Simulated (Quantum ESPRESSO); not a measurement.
Optical-spectrum calculation of HfS2 (part 3 of 3)

Continued. System: HfS2 (3 atoms in the cell). Method: Kohn-Sham DFT of a periodic cell, EV93, PseudoDojo 0.4.1 SR PBE standard, spin-polarised (Quantum ESPRESSO 7.5); cutoff 789.13 eV, 4×4×3 k-mesh, cold smearing of 0.2 eV, collinear spins. The structure derives from a Materials Project entry.

Geometry of the input (Å; fractional positions):
```
3.6397  0.0000  0.0000
-1.8198  3.1520  0.0000
0.0000  0.0000  6.0556
Hf 0.0023  -0.0022  -0.0010
S  0.3314  0.6653  0.2358
S  0.6702  0.3348  0.7650
```

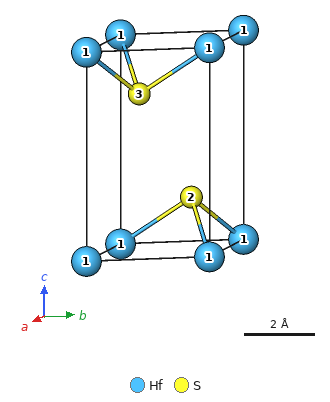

**Figure 1.** The structure as given in the input (ball-and-stick view of the cell of the calculation, seen slightly off an axis; atoms are numbered from 1 in the order of the input).

**Log, continued**
```
   -55.8767 -24.2756 -24.2607 -24.1991  -5.3085  -4.4676   3.4182   3.9516
     4.5249   4.5924   6.0226   6.6153   9.1337  10.5488  10.8702  12.7127
    12.7566  15.3342  15.5985  16.8215  17.4574  18.5257  19.4576  19.6864
    20.2214  20.4822  21.0792  23.7640  24.6771  24.8718  26.1536  26.8902
    28.3351  28.3971  28.7529

          k = 0.0000-0.2887 0.2003 (  3504 PWs)   bands (ev):

   -55.8767 -24.2757 -24.2607 -24.1991  -5.2075  -4.5978   3.6110   3.7929
     4.5452   4.8747   5.9749   6.2676   9.0993  10.5802  10.9364  12.5618
    12.8512  15.2983  15.8060  16.6935  18.3827  18.5097  19.0398  19.3955
    19.4780  20.8033  21.4584  22.1696  25.1492  25.2208  26.2323  28.2769
    28.8239  28.9944  29.3724

          k = 0.0000-0.2887-0.2003 (  3504 PWs)   bands (ev):

   -55.8767 -24.2757 -24.2607 -24.1991  -5.2360  -4.5585   3.3609   3.9465
     4.4934   4.8124   6.0807   6.5363   9.0603  10.5722  11.1738  12.3049
    12.5893  14.9534  15.3869  17.0348  18.1641  18.8526  19.3071  20.1140
    20.2730  20.4601  20.8747  23.6247  23.6997  24.8168  27.0679  27.2736
    27.8217  27.9429  28.3959

          k = 0.2500 0.1443 0.0000 (  3510 PWs)   bands (ev):

   -55.8767 -24.2752 -24.2639 -24.1960  -5.3140  -4.4616   3.4119   3.9517
     4.5021   4.6071   6.0259   6.6153   9.1435  10.5304  10.8761  12.7059
    12.7909  15.3452  15.5811  16.8451  17.4259  18.5484  19.4783  19.6594
    20.1824  20.4939  21.0752  23.7694  24.7051  24.9010  26.1586  26.8799
    28.3095  28.3582  28.7370

          k = 0.2500 0.1443 0.2003 (  3504 PWs)   bands (ev):

   -55.8767 -24.2753 -24.2639 -24.1960  -5.2129  -4.5922   3.6124   3.7850
     4.5199   4.8890   5.9815   6.2723   9.1128  10.5615  10.9333  12.5501
    12.8914  15.2984  15.8101  16.6805  18.3647  18.5238  19.0489  19.3735
    19.4737  20.7813  21.4620  22.2101  25.2046  25.2421  26.2009  28.2652
    28.8379  28.9634  29.3754

          k = 0.2500 0.1443-0.2003 (  3504 PWs)   bands (ev):

   -55.8767 -24.2753 -24.2639 -24.1959  -5.2428  -4.5511   3.3530   3.9492
     4.4693   4.8227   6.0862   6.5440   9.0708  10.5521  11.1763  12.2963
    12.6273  14.9467  15.3856  17.0053  18.1371  18.8676  19.3518  20.1101
    20.2742  20.4777  20.8641  23.6540  23.7133  24.8141  27.0464  27.2256
    27.8541  27.9052  28.3858

          k = 0.2500 0.4330 0.0000 (  3486 PWs)   bands (ev):

   -55.8740 -24.3134 -24.2592 -24.2475  -4.6433  -4.5286   3.2372   3.9241
     4.2612   4.7487   4.9421   5.8293   9.9090  10.6005  11.2706  12.5195
    13.8197  15.0336  16.4626  17.2178  17.5993  17.7444  18.9681  19.4387
    20.7427  21.4652  21.7537  22.8694  24.7531  25.5236  25.5888  26.7848
    27.3156  27.6772  29.1286

          k = 0.2500 0.4330 0.2003 (  3495 PWs)   bands (ev):

   -55.8740 -24.3134 -24.2592 -24.2475  -4.6262  -4.5444   3.1926   3.6831
     4.3723   4.8839   5.1095   5.8172   9.9402  10.3480  11.3143  12.6443
    13.7889  15.5490  15.6760  16.5446  17.1621  18.6522  19.1381  19.7022
    20.3823  20.8846  22.7749  23.5482  23.9834  25.6882  26.4773  27.0111
    27.7441  28.4983  28.8970

          k = 0.2500 0.4330-0.2003 (  3495 PWs)   bands (ev):

   -55.8740 -24.3134 -24.2592 -24.2475  -4.6304  -4.5401   3.1953   3.6801
     4.3709   4.8871   5.1071   5.8174   9.9452  10.3401  11.3162  12.6429
    13.7855  15.5691  15.6896  16.5342  17.1541  18.6689  19.1059  19.6801
    20.4006  20.8797  22.7983  23.5116  23.9996  25.7235  26.4594  27.0102
    27.7677  28.5203  28.8669

          k = 0.2500-0.4330 0.0000 (  3486 PWs)   bands (ev):

   -55.8740 -24.3111 -24.2603 -24.2490  -4.6384  -4.5329   3.2244   3.9309
     4.2772   4.7501   4.9561   5.8169   9.8867  10.6083  11.2571  12.5133
    13.8472  15.0193  16.4845  17.2099  17.6218  17.7169  18.9743  19.4241
    20.7303  21.4902  21.7273  22.8610  24.7560  25.5577  25.6088  26.8049
    27.2660  27.6697  29.1257

          k = 0.2500-0.4330 0.2003 (  3495 PWs)   bands (ev):

   -55.8740 -24.3111 -24.2603 -24.2490  -4.6293  -4.5407   3.1866   3.6898
     4.3867   4.8924   5.1108   5.7992   9.9264  10.3496  11.3023  12.6375
    13.8209  15.5485  15.6771  16.5509  17.1827  18.6326  19.1328  19.6573
    20.4066  20.8591  22.7965  23.5160  23.9903  25.7209  26.4738  27.0276
    27.7295  28.4773  28.8879

          k = 0.2500-0.4330-0.2003 (  3495 PWs)   bands (ev):

   -55.8740 -24.3111 -24.2603 -24.2490  -4.6292  -4.5408   3.1865   3.6900
     4.3865   4.8930   5.1104   5.7991   9.9265  10.3496  11.3024  12.6377
    13.8204  15.5500  15.6753  16.5512  17.1828  18.6331  19.1337  19.6570
    20.4054  20.8597  22.7949  23.5192  23.9890  25.7196  26.4746  27.0288
    27.7290  28.4750  28.8882

          k = 0.2500-0.1443 0.0000 (  3510 PWs)   bands (ev):

   -55.8767 -24.2757 -24.2607 -24.1990  -5.3087  -4.4674   3.4179   3.9520
     4.5248   4.5904   6.0238   6.6150   9.1346  10.5484  10.8713  12.7108
    12.7588  15.3348  15.5975  16.8222  17.4569  18.5267  19.4573  19.6850
    20.2204  20.4826  21.0788  23.7643  24.6785  24.8734  26.1544  26.8891
    28.3343  28.3945  28.7517

          k = 0.2500-0.1443 0.2003 (  3504 PWs)   bands (ev):

   -55.8767 -24.2757 -24.2607 -24.1990  -5.2362  -4.5583   3.3607   3.9468
     4.4915   4.8122   6.0819   6.5363   9.0614  10.5715  11.1755  12.3029
    12.5911  14.9533  15.3865  17.0332  18.1644  18.8540  19.3074  20.1167
    20.2672  20.4640  20.8737  23.6255  23.6997  24.8165  27.0679  27.2724
    27.8232  27.9412  28.3956

          k = 0.2500-0.1443-0.2003 (  3504 PWs)   bands (ev):

   -55.8767 -24.2757 -24.2607 -24.1990  -5.2077  -4.5976   3.6114   3.7924
     4.5436   4.8741   5.9763   6.2676   9.1004  10.5795  10.9376  12.5599
    12.8532  15.2983  15.8064  16.6932  18.3854  18.5073  19.0392  19.3954
    19.4767  20.8033  21.4577  22.1712  25.1510  25.2214  26.2307  28.2770
    28.8231  28.9946  29.3733

          k =-0.5000-0.2887 0.0000 (  3498 PWs)   bands (ev):

   -55.8740 -24.3459 -24.2584 -24.2147  -4.7934  -4.3666   2.5636   4.3207
     4.5568   4.7509   5.3882   5.7514   8.7853  11.3089  11.3769  13.4562
    13.7557  14.4909  15.2621  16.9147  17.7350  17.7591  18.0885  20.1173
    21.2637  22.2670  22.9270  23.6074  24.9918  25.0080  25.5971  25.6510
    26.4391  27.6796  28.8045

          k =-0.5000-0.2887 0.2003 (  3492 PWs)   bands (ev):

   -55.8740 -24.3459 -24.2584 -24.2147  -4.8300  -4.3178   2.4948   3.9914
     4.4854   4.8237   5.8657   5.9451   8.7036  11.2982  11.3967  13.1802
    13.6724  14.4755  14.5316  16.2278  17.6027  18.5295  19.9298  21.0420
    21.1900  21.7447  21.7871  23.3391  24.2215  24.9497  26.1697  26.2620
    27.1557  27.4991  29.6951

          k =-0.5000-0.2887-0.2003 (  3492 PWs)   bands (ev):

   -55.8740 -24.3459 -24.2584 -24.2147  -4.8300  -4.3178   2.4948   3.9914
     4.4854   4.8237   5.8657   5.9451   8.7036  11.2982  11.3967  13.1802
    13.6724  14.4755  14.5316  16.2278  17.6027  18.5295  19.9298  21.0420
    21.1900  21.7447  21.7871  23.3391  24.2215  24.9497  26.1697  26.2620
    27.1557  27.4991  29.6951

          k =-0.5000 0.0000 0.0000 (  3486 PWs)   bands (ev):

   -55.8740 -24.3134 -24.2592 -24.2474  -4.6434  -4.5285   3.2370   3.9258
     4.2582   4.7476   4.9434   5.8298   9.9097  10.5991  11.2719  12.5208
    13.8222  15.0336  16.4595  17.2180  17.5973  17.7454  18.9672  19.4391
    20.7441  21.4651  21.7538  22.8695  24.7525  25.5289  25.5822  26.7834
    27.3167  27.6778  29.1297

          k =-0.5000 0.0000 0.2003 (  3495 PWs)   bands (ev):

   -55.8740 -24.3134 -24.2592 -24.2474  -4.6304  -4.5402   3.1948   3.6811
     4.3684   4.8884   5.1065   5.8181   9.9462  10.3386  11.3176  12.6440
    13.7875  15.5779  15.6794  16.5335  17.1523  18.6694  19.1051  19.6819
    20.3993  20.8811  22.7973  23.5135  23.9990  25.7221  26.4596  27.0096
    27.7681  28.5204  28.8672

          k =-0.5000 0.0000-0.2003 (  3495 PWs)   bands (ev):

   -55.8740 -24.3134 -24.2592 -24.2474  -4.6262  -4.5444   3.1922   3.6839
     4.3699   4.8845   5.1094   5.8179   9.9412  10.3465  11.3156  12.6452
    13.7915  15.5548  15.6690  16.5436  17.1603  18.6523  19.1364  19.7043
    20.3822  20.8854  22.7755  23.5469  23.9842  25.6880  26.4768  27.0092
    27.7449  28.5009  28.8969

          k =-0.5000-0.8660 0.0000 (  3498 PWs)   bands (ev):

   -55.8740 -24.3438 -24.2580 -24.2179  -4.7843  -4.3749   2.5491   4.3402
     4.5816   4.7756   5.3601   5.7508   8.7710  11.3014  11.3661  13.4370
    13.7816  14.4732  15.2295  16.9060  17.7455  17.8047  18.1126  20.1087
    21.2725  22.2749  22.8828  23.5777  25.0122  25.0546  25.5338  25.6641
    26.3846  27.7304  28.7511

          k =-0.5000-0.8660 0.2003 (  3492 PWs)   bands (ev):

   -55.8740 -24.3438 -24.2580 -24.2179  -4.8241  -4.3230   2.4877   4.0127
     4.5099   4.8232   5.8658   5.9233   8.6878  11.2907  11.3883  13.1662
    13.6864  14.5085  14.5252  16.2547  17.5991  18.4784  19.9213  21.0368
    21.1568  21.7434  21.7961  23.3516  24.2085  24.9709  26.1692  26.2626
    27.1712  27.4808  29.6888

          k =-0.5000-0.8660-0.2003 (  3492 PWs)   bands (ev):

   -55.8740 -24.3438 -24.2580 -24.2179  -4.8241  -4.3230   2.4877   4.0127
     4.5099   4.8232   5.8658   5.9233   8.6878  11.2907  11.3883  13.1662
    13.6864  14.5085  14.5252  16.2547  17.5991  18.4784  19.9213  21.0368
    21.1568  21.7434  21.7961  23.3516  24.2085  24.9709  26.1692  26.2626
    27.1712  27.4808  29.6888

          k =-0.5000-0.5774 0.0000 (  3486 PWs)   bands (ev):

   -55.8740 -24.3134 -24.2592 -24.2474  -4.6434  -4.5285   3.2370   3.9258
     4.2582   4.7476   4.9434   5.8298   9.9097  10.5991  11.2719  12.5208
    13.8222  15.0336  16.4595  17.2180  17.5973  17.7454  18.9672  19.4391
    20.7441  21.4651  21.7538  22.8695  24.7525  25.5289  25.5822  26.7834
    27.3167  27.6778  29.1297

          k =-0.5000-0.5774 0.2003 (  3495 PWs)   bands (ev):

   -55.8740 -24.3134 -24.2592 -24.2474  -4.6262  -4.5444   3.1922   3.6839
     4.3699   4.8845   5.1094   5.8179   9.9412  10.3465  11.3156  12.6452
    13.7915  15.5548  15.6690  16.5436  17.1603  18.6523  19.1364  19.7043
    20.3822  20.8854  22.7755  23.5469  23.9842  25.6880  26.4768  27.0092
    27.7449  28.5009  28.8970

          k =-0.5000-0.5774-0.2003 (  3495 PWs)   bands (ev):

   -55.8740 -24.3134 -24.2592 -24.2474  -4.6304  -4.5402   3.1948   3.6811
     4.3684   4.8884   5.1065   5.8181   9.9462  10.3386  11.3176  12.6440
    13.7875  15.5779  15.6794  16.5335  17.1523  18.6694  19.1051  19.6819
    20.3993  20.8811  22.7973  23.5135  23.9990  25.7221  26.4596  27.0096
    27.7681  28.5204  28.8672

          k =-0.2500-0.1443 0.0000 (  3510 PWs)   bands (ev):

   -55.8767 -24.2752 -24.2639 -24.1960  -5.3140  -4.4616   3.4119   3.9517
     4.5021   4.6071   6.0259   6.6153   9.1435  10.5304  10.8761  12.7059
    12.7909  15.3452  15.5811  16.8451  17.4259  18.5484  19.4783  19.6594
    20.1824  20.4939  21.0752  23.7694  24.7051  24.9010  26.1586  26.8799
    28.3095  28.3582  28.7370

          k =-0.2500-0.1443 0.2003 (  3504 PWs)   bands (ev):

   -55.8767 -24.2753 -24.2639 -24.1959  -5.2428  -4.5511   3.3530   3.9492
     4.4693   4.8227   6.0862   6.5440   9.0708  10.5521  11.1763  12.2963
    12.6273  14.9467  15.3856  17.0053  18.1371  18.8676  19.3518  20.1101
    20.2742  20.4777  20.8641  23.6540  23.7133  24.8141  27.0464  27.2256
    27.8540  27.9052  28.3858

          k =-0.2500-0.1443-0.2003 (  3504 PWs)   bands (ev):

   -55.8767 -24.2753 -24.2639 -24.1960  -5.2129  -4.5922   3.6124   3.7850
     4.5199   4.8890   5.9815   6.2723   9.1128  10.5615  10.9333  12.5501
    12.8914  15.2984  15.8101  16.6805  18.3647  18.5238  19.0489  19.3735
    19.4737  20.7813  21.4620  22.2101  25.2046  25.2421  26.2009  28.2652
    28.8379  28.9634  29.3754

          k =-0.2500 0.1443 0.0000 (  3510 PWs)   bands (ev):

   -55.8767 -24.2757 -24.2607 -24.1990  -5.3087  -4.4674   3.4179   3.9520
     4.5248   4.5904   6.0238   6.6150   9.1346  10.5484  10.8713  12.7108
    12.7588  15.3348  15.5975  16.8222  17.4569  18.5267  19.4573  19.6850
    20.2204  20.4826  21.0788  23.7643  24.6785  24.8734  26.1544  26.8891
    28.3343  28.3945  28.7518

          k =-0.2500 0.1443 0.2003 (  3504 PWs)   bands (ev):

   -55.8767 -24.2757 -24.2607 -24.1990  -5.2077  -4.5976   3.6114   3.7924
     4.5436   4.8741   5.9763   6.2676   9.1004  10.5795  10.9376  12.5599
    12.8532  15.2983  15.8064  16.6932  18.3854  18.5073  19.0392  19.3954
    19.4767  20.8033  21.4577  22.1712  25.1510  25.2214  26.2307  28.2770
    28.8231  28.9946  29.3730

          k =-0.2500 0.1443-0.2003 (  3504 PWs)   bands (ev):

   -55.8767 -24.2757 -24.2607 -24.1990  -5.2362  -4.5583   3.3607   3.9468
     4.4915   4.8122   6.0819   6.5363   9.0614  10.5715  11.1755  12.3029
    12.5911  14.9533  15.3865  17.0332  18.1644  18.8540  19.3074  20.1167
    20.2672  20.4640  20.8737  23.6255  23.6997  24.8165  27.0679  27.2724
    27.8232  27.9412  28.3956

          k =-0.2500-0.7217 0.0000 (  3486 PWs)   bands (ev):

   -55.8740 -24.3111 -24.2603 -24.2490  -4.6384  -4.5329   3.2244   3.9309
     4.2772   4.7501   4.9561   5.8169   9.8867  10.6083  11.2571  12.5133
    13.8472  15.0193  16.4845  17.2099  17.6218  17.7169  18.9743  19.4241
    20.7303  21.4902  21.7273  22.8610  24.7560  25.5577  25.6088  26.8049
    27.2659  27.6697  29.1257

          k =-0.2500-0.7217 0.2003 (  3495 PWs)   bands (ev):

   -55.8740 -24.3111 -24.2603 -24.2490  -4.6292  -4.5408   3.1865   3.6900
     4.3865   4.8930   5.1104   5.7991   9.9265  10.3496  11.3024  12.6377
    13.8204  15.5500  15.6753  16.5512  17.1828  18.6331  19.1337  19.6570
    20.4054  20.8597  22.7949  23.5192  23.9890  25.7196  26.4746  27.0288
    27.7290  28.4750  28.8882

          k =-0.2500-0.7217-0.2003 (  3495 PWs)   bands (ev):

   -55.8740 -24.3111 -24.2603 -24.2490  -4.6293  -4.5407   3.1866   3.6898
     4.3867   4.8924   5.1108   5.7992   9.9264  10.3496  11.3023  12.6375
    13.8209  15.5485  15.6771  16.5509  17.1827  18.6326  19.1328  19.6573
    20.4066  20.8591  22.7965  23.5160  23.9903  25.7209  26.4738  27.0276
    27.7295  28.4773  28.8880

          k =-0.2500-0.4330 0.0000 (  3486 PWs)   bands (ev):

   -55.8740 -24.3134 -24.2592 -24.2475  -4.6433  -4.5286   3.2372   3.9241
     4.2612   4.7487   4.9421   5.8293   9.9090  10.6005  11.2706  12.5195
    13.8197  15.0336  16.4626  17.2178  17.5993  17.7444  18.9681  19.4387
    20.7427  21.4652  21.7537  22.8694  24.7531  25.5236  25.5888  26.7848
    27.3156  27.6772  29.1286

          k =-0.2500-0.4330 0.2003 (  3495 PWs)   bands (ev):

   -55.8740 -24.3134 -24.2592 -24.2475  -4.6304  -4.5401   3.1953   3.6801
     4.3709   4.8871   5.1071   5.8174   9.9452  10.3401  11.3162  12.6429
    13.7855  15.5691  15.6896  16.5342  17.1541  18.6689  19.1059  19.6801
    20.4006  20.8797  22.7983  23.5116  23.9996  25.7235  26.4594  27.0102
    27.7677  28.5203  28.8669

          k =-0.2500-0.4330-0.2003 (  3495 PWs)   bands (ev):

   -55.8740 -24.3134 -24.2592 -24.2475  -4.6262  -4.5444   3.1926   3.6831
     4.3723   4.8839   5.1095   5.8172   9.9402  10.3480  11.3143  12.6443
    13.7889  15.5490  15.6760  16.5446  17.1621  18.6522  19.1381  19.7022
    20.3823  20.8846  22.7749  23.5482  23.9834  25.6882  26.4773  27.0111
    27.7441  28.4983  28.8970

     the Fermi energy is     7.8144 ev

!    total energy              =    -158.66089132 Ry
     estimated scf accuracy    <          1.4E-10 Ry
     smearing contrib. (-TS)   =       0.00000000 Ry
     internal energy E=F+TS    =    -158.66089132 Ry

     The total energy is F=E-TS. E is the sum of the following terms:
     one-electron contribution =     -60.38762004 Ry
     hartree contribution      =      37.60338201 Ry
     xc contribution           =     -42.88827254 Ry
     ewald contribution        =     -92.98838076 Ry

     total magnetization       =     0.00 Bohr mag/cell
     absolute magnetization    =     0.00 Bohr mag/cell

     convergence has been achieved in  11 iterations

     Forces acting on atoms (cartesian axes, Ry/au):

     atom    1 type  1   force =    -0.00146778    0.00128233    0.00582065
     atom    2 type  2   force =     0.00317408    0.00088765    0.03526383
     atom    3 type  2   force =    -0.00170631   -0.00216999   -0.04108449

     Total force =     0.054659     Total SCF correction =     0.000008

     Computing stress (Cartesian axis) and pressure

          total   stress  (Ry/bohr**3)                   (kbar)     P=      162.35
   0.00118758  -0.00000952   0.00002693          174.70       -1.40        3.96
  -0.00000952   0.00120043   0.00001682           -1.40      176.59        2.48
   0.00002693   0.00001682   0.00092294            3.96        2.48      135.77

=------------------------------------------------------------------------------=
   JOB DONE.
=------------------------------------------------------------------------------=
```

**File epsilon.out**
```
This program is part of the open-source Quantum ESPRESSO suite
     for quantum simulation of materials; please cite
         "P. Giannozzi et al., J. Phys.:Condens. Matter 21 395502 (2009);
         "P. Giannozzi et al., J. Phys.:Condens. Matter 29 465901 (2017);
         "P. Giannozzi et al., J. Chem. Phys. 152 154105 (2020);
          URL
     in publications or presentations arising from this work. More details at

     Reading input file...
     Broadcasting variables...
     Reading PW restart file...

     ./tmp/pwscf.save/

     IMPORTANT: XC functional enforced from input :
     Exchange-correlation= EV93
                           (   1   4  25   0   0   0   0)
     Any further DFT definition will be discarded
     Please, verify this is what you really want

     G-vector sticks info
     --------------------
     sticks:   dense  smooth     PW     G-vecs:    dense   smooth      PW
     Sum         757     757    241                27991    27991    4975

     Using Slab Decomposition

     Fermi energy [eV] is:  7.81440
     The system is a metal (occupations are not fixed)...
     metallic system: redefining wmin =     0.001000

     Performing eps calculation...

     xx,yy,zz plasmon frequences [eV] are:    19.061896862   19.069886135   18.587238250

     Writing output on file...

=------------------------------------------------------------------------------=
   JOB DONE.
=------------------------------------------------------------------------------=
```

**Results in brief**

- outcome: converged
- space group (tolerance 0.01 Å): P1 (1)
- electrons treated: 24
- free energy: −2158.6914 eV
- Fermi energy: 7.814 eV
- gap on the k-point mesh: 1.79 eV
- net moment of the cell: 0.00 μB
- integrated absolute moment: 0.00 μB
- pressure: 16.24 GPa
- largest force (length of the vector): 1.059 eV/Å
- hardware: 1 thread of Intel Xeon @ 2.50GHz (Skylake/Cascade Lake), 64 GiB of memory available, shared host
- wall time: 3.6 min
- peak memory: 0.25 GiB

**Notes**

Settings noted for this run: mixing_beta set to 0.7. Also noted for this run: potentials made for another functional. Points of doubt noted for this run: coarse mesh; potentials made for another functional. Spin–orbit coupling is left out, which matters for Hf. The cell is under a pressure of 16.2 GPa at this level, so it is not at its volume of zero pressure.
